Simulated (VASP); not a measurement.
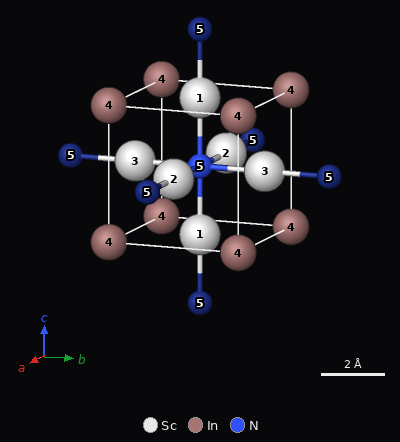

The structure as given in the input (ball-and-stick view of the cell of the calculation, seen slightly off an axis; neighbours outside the cell are drawn fainter; atoms are numbered from 1 in the order of the input).

## Run report: Sc3InN, geometry relaxation (part 1 of 2)

Sc3InN (5 atoms in the cell), computed with Kohn-Sham DFT of a periodic cell, PBE, VASP PAW PBE potentials, recommended, no spin polarisation (VASP 6.6.1).

The structure derives from an entry of the Crystallography Open Database.

## INCAR
```
SYSTEM = Sc3InN
ALGO = Normal
EDIFF = 1E-6
EDIFFG = -0.01
ENCUT = 520
GGA = PE
IBRION = 2
ISIF = 3
ISMEAR = 0
LASPH = .True.
LCHARG = .False.
LREAL = .False.
LWAVE = .False.
NELM = 120
NSW = 90
PREC = Accurate
SIGMA = 0.1
```

## KPOINTS
```
k-points
0
Gamma
  6 6 6
  0 0 0
```

## POSCAR
```
Sc3InN
1.0
    4.4482000000      0.0000000000      0.0000000000
    0.0000000000      4.4482000000      0.0000000000
    0.0000000000      0.0000000000      4.4482000000
Sc In N
3 1 1
Direct
    0.5000000000      0.5000000000      0.0000000000
    0.0000000000      0.5000000000      0.5000000000
    0.5000000000      0.0000000000      0.5000000000
    0.0000000000      0.0000000000      0.0000000000
    0.5000000000      0.5000000000      0.5000000000
```

Command:
```bash
cat potpaw_PBE.64/Sc_sv/POTCAR potpaw_PBE.64/In_d/POTCAR potpaw_PBE.64/N/POTCAR > POTCAR
mpirun -np 1 vasp_std > vasp.out
```

## OSZICAR
```
N       E                     dE             d eps       ncg     rms          rms(c)
DAV:   1     0.945475989389E+03    0.94548E+03   -0.23404E+04  1208   0.203E+03
DAV:   2     0.739650376130E+02   -0.87151E+03   -0.86387E+03  1616   0.784E+02
DAV:   3    -0.345861323743E+02   -0.10855E+03   -0.10692E+03  1994   0.331E+02
DAV:   4    -0.421923897368E+02   -0.76063E+01   -0.75128E+01  1920   0.740E+01
DAV:   5    -0.424694845164E+02   -0.27709E+00   -0.27622E+00  2012   0.158E+01    0.182E+01
DAV:   6    -0.356075648604E+02    0.68619E+01   -0.43405E+01  1762   0.408E+01    0.723E+00
DAV:   7    -0.353376724082E+02    0.26989E+00   -0.24619E+00  1746   0.118E+01    0.387E+00
DAV:   8    -0.352588072271E+02    0.78865E-01   -0.46623E-01  1678   0.560E+00    0.834E-01
DAV:   9    -0.352497198428E+02    0.90874E-02   -0.73893E-02  1986   0.191E+00    0.497E-01
DAV:  10    -0.352486600258E+02    0.10598E-02   -0.84397E-03  1758   0.694E-01    0.155E-01
DAV:  11    -0.352487774911E+02   -0.11747E-03   -0.20393E-03  1914   0.296E-01    0.794E-02
DAV:  12    -0.352487299737E+02    0.47517E-04   -0.25553E-04  1866   0.109E-01    0.359E-02
DAV:  13    -0.352487260491E+02    0.39246E-05   -0.30362E-05  1714   0.443E-02    0.913E-03
DAV:  14    -0.352487251964E+02    0.85266E-06   -0.16709E-05  1526   0.194E-02    0.574E-03
DAV:  15    -0.352487247010E+02    0.49541E-06   -0.39232E-06  1376   0.120E-02
   1 F= -.35248725E+02 E0= -.35240890E+02  d E =-.352487E+02
       N       E                     dE             d eps       ncg     rms          rms(c)
DAV:   1    -0.356570466087E+02   -0.40832E+00   -0.12822E+01  1248   0.467E+01    0.446E+00
DAV:   2    -0.353102150008E+02    0.34683E+00   -0.10975E+00  1554   0.144E+01    0.157E+00
DAV:   3    -0.352567981718E+02    0.53417E-01   -0.25074E-01  1568   0.505E+00    0.521E-01
DAV:   4    -0.352543970892E+02    0.24011E-02   -0.99799E-03  1878   0.115E+00    0.324E-01
DAV:   5    -0.352532560891E+02    0.11410E-02   -0.58566E-03  1896   0.563E-01    0.110E-01
DAV:   6    -0.352531295842E+02    0.12650E-03   -0.26634E-03  1892   0.309E-01    0.717E-02
DAV:   7    -0.352530838735E+02    0.45711E-04   -0.35668E-04  1720   0.139E-01    0.439E-02
DAV:   8    -0.352530734480E+02    0.10425E-04   -0.70469E-05  1762   0.514E-02    0.127E-02
DAV:   9    -0.352530740055E+02   -0.55745E-06   -0.15292E-05  1532   0.356E-02    0.690E-03
DAV:  10    -0.352530744031E+02   -0.39762E-06   -0.29198E-06  1346   0.121E-02
   2 F= -.35253074E+02 E0= -.35244928E+02  d E =-.434970E-02
       N       E                     dE             d eps       ncg     rms          rms(c)
DAV:   1    -0.353302325119E+02   -0.77159E-01   -0.22437E+00  1206   0.192E+01    0.191E+00
DAV:   2    -0.352679831556E+02    0.62249E-01   -0.18990E-01  1456   0.609E+00    0.665E-01
DAV:   3    -0.352583672508E+02    0.96159E-02   -0.46849E-02  1534   0.230E+00    0.254E-01
DAV:   4    -0.352580892455E+02    0.27801E-03   -0.22455E-03  1806   0.503E-01    0.136E-01
DAV:   5    -0.352579519035E+02    0.13734E-03   -0.56460E-04  1998   0.231E-01    0.683E-02
DAV:   6    -0.352579457414E+02    0.61621E-05   -0.24297E-04  1878   0.127E-01    0.200E-02
DAV:   7    -0.352579453671E+02    0.37429E-06   -0.31813E-05  1840   0.518E-02    0.992E-03
DAV:   8    -0.352579446439E+02    0.72315E-06   -0.59881E-06  1424   0.161E-02
   3 F= -.35257945E+02 E0= -.35249928E+02  d E =-.921994E-02
```

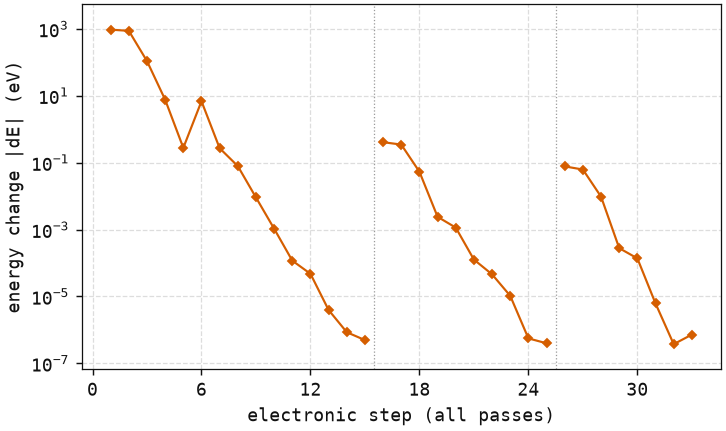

Convergence of the self-consistent field: energy change |dE| against the electronic step. Each stretch between dotted lines is the SCF of one geometry step of a relaxation. The 3 ionic steps take 8 to 15 electronic steps each. The density is held fixed in the first few steps, and dE rises again when its update begins.

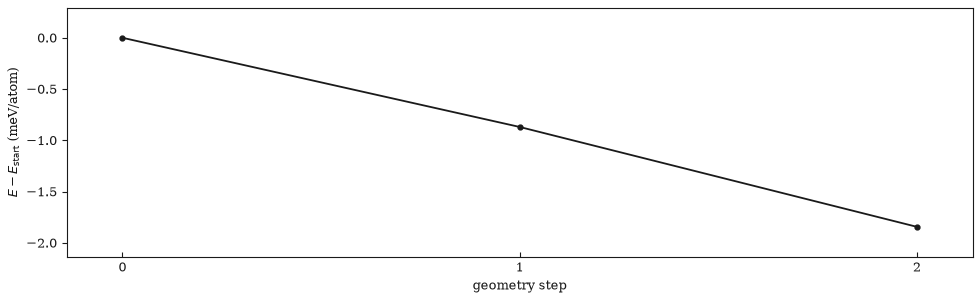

Progress of the relaxation, step by step (steps are counted from 0).

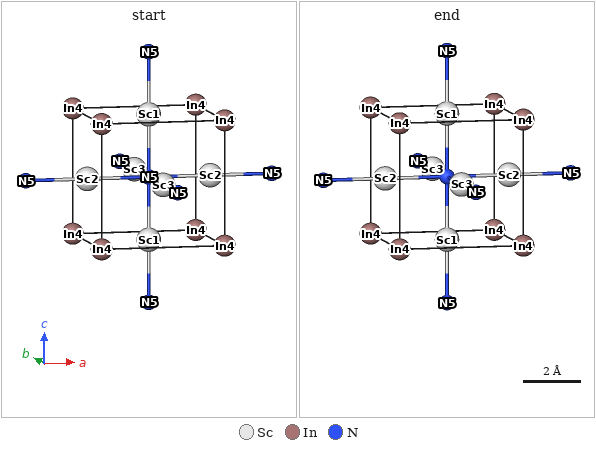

Before (left) and after (right) the relaxation, at one scale (ball-and-stick view of the cell of the calculation, with bonded neighbours outside it, seen slightly off an axis). The atoms keep their places relative to the cell (all moves are under 0.005 Å). The drawn cell changes as follows: a = b = c 4.448 → 4.474 Å (+0.6 %); the volume changes by +1.8 %. Among the contacts that change: Sc1–N5 2.224 → 2.237 Å. The space group stays Pm-3m (No. 221). After 2 geometry steps the energy has fallen by 1.8 meV per atom. All forces vanish by symmetry, so only the cell relaxes. (Atoms are counted from 1 in the order of the input.)

## Parts of OUTCAR
```
SYSTEM = Sc3InN
   EDIFF = 1E-6
   EDIFFG = -0.01
   ENCUT = 520
   GGA = PE
   IBRION = 2
   ISIF = 3
   ISMEAR = 0
   LASPH = .True.
   LREAL = .False.
   NELM = 120
   NSW = 90
   PREC = Accurate

 ion  position               nearest neighbor table
   1  0.500  0.500  0.000-   5 2.22   5 2.22   4 3.15   2 3.15   2 3.15   3 3.15   3 3.15   3 3.15
                             4 3.15   3 3.15   2 3.15   4 3.15   2 3.15   4 3.15
   2  0.000  0.500  0.500-   5 2.22   5 2.22   4 3.15   1 3.15   1 3.15   4 3.15   3 3.15   4 3.15
                             4 3.15   1 3.15   3 3.15   3 3.15   1 3.15   3 3.15
   3  0.500  0.000  0.500-   5 2.22   5 2.22   4 3.15   1 3.15   1 3.15   4 3.15   1 3.15   2 3.15
                             2 3.15   1 3.15   2 3.15   4 3.15   4 3.15   2 3.15
   4  0.000  0.000  0.000-   1 3.15   2 3.15   3 3.15   2 3.15   3 3.15   1 3.15   2 3.15   2 3.15
                             1 3.15   3 3.15   3 3.15   1 3.15
   5  0.500  0.500  0.500-   1 2.22   2 2.22   3 2.22   1 2.22   3 2.22   2 2.22

  LATTYP: Found a simple cubic cell.
 ALAT       =     4.4482000000

  Lattice vectors:

 A1 = (   4.4482000000,   0.0000000000,   0.0000000000)
 A2 = (   0.0000000000,   4.4482000000,   0.0000000000)
 A3 = (   0.0000000000,   0.0000000000,   4.4482000000)

Analysis of symmetry for initial positions (statically):
=====================================================================
 Subroutine PRICEL returns:
 Original cell was already a primitive cell.

 Routine SETGRP: Setting up the symmetry group for a
 simple cubic supercell.

 Subroutine GETGRP returns: Found 48 space group operations
 (whereof 48 operations were pure point group operations)
 out of a pool of 48 trial point group operations.

The static configuration has the point symmetry O_h .

Analysis of symmetry for dynamics (positions and initial velocities):
=====================================================================
 Subroutine PRICEL returns:
 Original cell was already a primitive cell.

 Routine SETGRP: Setting up the symmetry group for a
 simple cubic supercell.

 Subroutine GETGRP returns: Found 48 space group operations
 (whereof 48 operations were pure point group operations)
 out of a pool of 48 trial point group operations.

The dynamic configuration has the point symmetry O_h .

 Subroutine INISYM returns: Found 48 space group operations
 (whereof 48 operations are pure point group operations),
 and found     1 'primitive' translations

----------------------------------------------------------------------------------------

                                     Primitive cell

  volume of cell :      88.0142

  direct lattice vectors                    reciprocal lattice vectors
     4.448200000  0.000000000  0.000000000     0.224810036  0.000000000  0.000000000
     0.000000000  4.448200000  0.000000000     0.000000000  0.224810036  0.000000000
     0.000000000  0.000000000  4.448200000     0.000000000  0.000000000  0.224810036

  length of vectors
     4.448200000  4.448200000  4.448200000     0.224810036  0.224810036  0.224810036

  position of ions in fractional coordinates (direct lattice)
     0.500000000  0.500000000  0.000000000
     0.000000000  0.500000000  0.500000000
     0.500000000  0.000000000  0.500000000
     0.000000000  0.000000000  0.000000000
     0.500000000  0.500000000  0.500000000

  ion indices of the primitive-cell ions
   primitive index   ion index
                 1           1
                 2           2
                 3           3
                 4           4
                 5           5

----------------------------------------------------------------------------------------

 KPOINTS: k-points

Automatic generation of k-mesh.
 Grid dimensions read from file:
 generate k-points for:    6    6    6

 Generating k-lattice:

  Cartesian coordinates                     Fractional coordinates (reciprocal lattice)
     0.037468339  0.000000000  0.000000000     0.166666667  0.000000000  0.000000000
     0.000000000  0.037468339  0.000000000     0.000000000  0.166666667  0.000000000
     0.000000000  0.000000000  0.037468339     0.000000000  0.000000000  0.166666667

  Length of vectors
     0.037468339  0.037468339  0.037468339

  Shift w.r.t. Gamma in fractional coordinates (k-lattice)
     0.000000000  0.000000000  0.000000000

 Subroutine IBZKPT returns following result:
 ===========================================

 Found     20 irreducible k-points:

 Following reciprocal coordinates:
            Coordinates               Weight
  0.000000  0.000000  0.000000      1.000000
  0.166667  0.000000  0.000000      6.000000
  0.333333  0.000000  0.000000      6.000000
  0.500000  0.000000  0.000000      3.000000
  0.166667  0.166667  0.000000     12.000000
  0.333333  0.166667  0.000000     24.000000
  0.500000  0.166667  0.000000     12.000000
  0.333333  0.333333  0.000000     12.000000
  0.500000  0.333333  0.000000     12.000000
  0.500000  0.500000  0.000000      3.000000
  0.166667  0.166667  0.166667      8.000000
  0.333333  0.166667  0.166667     24.000000
  0.500000  0.166667  0.166667     12.000000
  0.333333  0.333333  0.166667     24.000000
  0.500000  0.333333  0.166667     24.000000
  0.500000  0.500000  0.166667      6.000000
  0.333333  0.333333  0.333333      8.000000
  0.500000  0.333333  0.333333     12.000000
  0.500000  0.500000  0.333333      6.000000
  0.500000  0.500000  0.500000      1.000000
   k-points           NKPTS =     20   k-points in BZ     NKDIM =     20   number of bands    NBANDS=     30
   number of dos      NEDOS =    301   number of ions     NIONS =      5
   total plane-waves  NPLWV =  46656
   dimension x,y,z NGX =    36 NGY =   36 NGZ =   36
   dimension x,y,z NGXF=    72 NGYF=   72 NGZF=   72
   ions per type =               3   1   1
   NGX,Y,Z   is equivalent  to a cutoff of  13.45, 13.45, 13.45 a.u.
   NGXF,Y,Z  is equivalent  to a cutoff of  26.91, 26.91, 26.91 a.u.
 SYSTEM =  Sc3InN
   PREC   = accura    normal or accurate (medium, high low for compatibility)
   ISTART =      0    job   : 0-new  1-cont  2-samecut
   ICHARG =      2    charge: 1-file 2-atom 10-const
   ISPIN  =      1    spin polarized calculation?
   LNONCOLLINEAR =      F non collinear calculations
   LSORBIT =      F    spin-orbit coupling
   LASPH  =      T    aspherical Exc in radial PAW
   ENCUT  =  520.0 eV  38.22 Ry    6.18 a.u.   8.27  8.27  8.27*2*pi/ulx,y,z
   NELM   =    120;   NELMIN=  2; NELMDL= -5     # of ELM steps
   EDIFF  = 0.1E-05   stopping-criterion for ELM
   LREAL  =      F    real-space projection
   EDIFFG = -.1E-01   stopping-criterion for IOM
   NSW    =     90    number of steps for IOM
   IBRION =      2    ionic relax: 0-MD 1-quasi-New 2-CG
   NFREE  =      1    steps in history (QN), initial steepest desc. (CG)
   ISIF   =      3    stress and relaxation
   ISYM   =      2    0-nonsym 1-usesym 2-fastsym
   POTIM  = 0.5000    time-step for ionic-motion
   TEBEG  =    0.0;   TEEND  =   0.0 temperature during run
   PSTRESS=    0.0 pullay stress
   NELECT =      51.0000    total number of electrons
   NUPDOWN=      -1.0000    fix difference up-down
   EMIN   =  10.00;   EMAX   =-10.00  energy-range for DOS
   EFERMI =   0.00;   METHOD = LEGACY
   ISMEAR =     0;   SIGMA  =   0.10  broadening in eV -4-tet -1-fermi 0-gaus
   EFERMI_NEDOS =   21; number of points for ismear=-14 and -15
   IALGO  =     38    algorithm
   IMIX   =      4    mixing-type and parameters
     AMIX     =   0.40;   BMIX     =  1.00
     AMIX_MAG =   1.60;   BMIX_MAG =  1.00
  volume/ion in A,a.u.               =      17.60       118.79
  Fermi-wavevector in a.u.,A,eV,Ry     =   1.364836  2.579167 25.344637  1.862778
  Thomas-Fermi vector in A             =   2.491117
   LORBIT       =      0    0 simple, 1 ext, 2 COOP (PROOUT), +10 PAW based schemes
   GGA     = PE    functional components
   LHFCALC =     F    Hartree Fock is set to
   AEXX    =    0.0000 exact exchange contribution
   IVDW    =     0    specifies the selected vdW correction
   LEPSILON=     F    determine dielectric tensor
   LRPA    =     F    only Hartree local field effects (RPA)
 conjugate gradient relaxation of ions
 non-spin polarized calculation
 Gauss-broadening in eV      SIGMA  =   0.10
  energy-cutoff  :      520.00
  volume of cell :       88.01
 maximum number of plane-waves:      2401
 NGX is ok and might be reduce to    36
   NGX = 17   NGY = 17   NGZ = 17

--------------------------------------- Ionic step        1  -------------------------------------------

 number of electron      50.9999995 magnetization

 Free energy of the ion-electron system (eV)
  ---------------------------------------------------
  ext. energy  EPLUGINS =         0.00000000
  ---------------------------------------------------
  free energy    TOTEN  =       -35.24872470 eV

  energy without entropy =      -35.23305567  energy(sigma->0) =      -35.24089018

------------------------ aborting loop because EDIFF is reached ----------------------------------------
```

Time and hardware: the PBE cell relaxation behind this (5 atoms in its input) needed 62 s (wall time) on one MPI rank of Intel Xeon 6975P-C (Granite Rapids). The host was shared with other jobs, which can slow a run.
